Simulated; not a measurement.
Consider NaF.

Input

```
crystal:
  lattice:
    - [0.0, 2.267840676, 2.267840676]
    - [2.267840676, 0.0, 2.267840676]
    - [2.267840676, 2.267840676, 0.0]
  atoms:
    - { symbol: Na, position: [0.0, 0.0, 0.0] }
    - { symbol: F, position: [0.5, 0.5, 0.5] }
basis:
  ecutwfc: 420
kpoints:
  mp_grid: { grid: [8, 8, 8] }
hamiltonian:
  xc: pbesol
scf:
  occupations: { method: gaussian, width: 0.02 }
output:
  forces: true
  stress: true
  eigenvalues: true
  write_density: true
  write_potential: true
  elf: true
  volumetric_format: npy
```

Command:

```sh
dft run input.yaml --threads 1 --pin off --max-ram 2560MiB --backend cpu --events-out ev --progress --plain --runs-dir out
```

Below, planes, directions and counts refer to the conventional cell (a = 4.54 Å, b = 4.54 Å, c = 4.54 Å, α = 90.00°, β = 90.00°, γ = 90.00°).

Space group Fm-3m; changed on purpose from its base cell (volume × 0.94); computed pressure about 3 GPa in this cell.

Computed with DFT PBEsol, scalar-relativistic, plane waves, PAW.

Question: Predict the valence pseudo-density and electron localisation function between the atoms.

Answer: Na–F (2.27 Å): the density is about 0.17 e/Å³ at the midpoint; the ELF is about 0.05 at the midpoint: an ionic contact with no shared pair.

Question: Does the calculation make it a metal, or give it a gap?

Answer: It is gapped, with a Kohn–Sham gap of 6.5 eV at the computed k-points (the band edges may lie off the mesh, which would make the gap smaller).

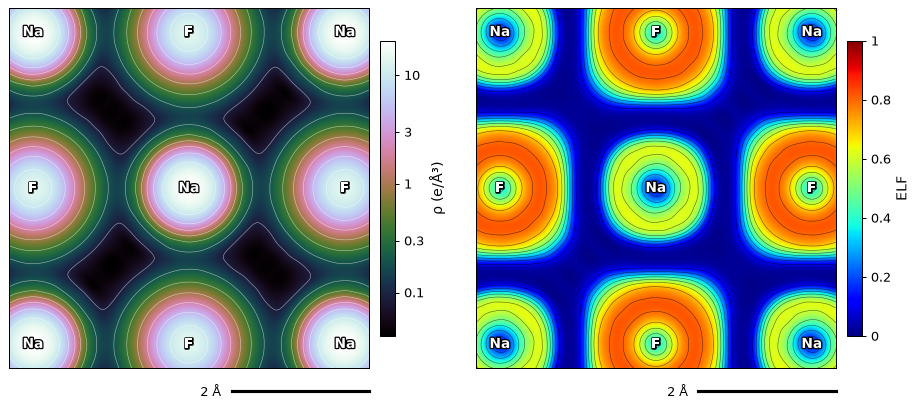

Computed valence pseudo-density and electron localisation function on the (100) plane of the conventional cell, in this order. 

Core electrons are frozen (PAW), and the valence fields are smoothed inside the atomic spheres.

Cost: the PBEsol single point behind this (2 atoms in its input) took 0.56 s (wall time) on one thread of Intel Xeon 6975P-C (Granite Rapids), with a peak memory of 0.3 GiB. The host was shared, so the time is rough. The program was a development build.
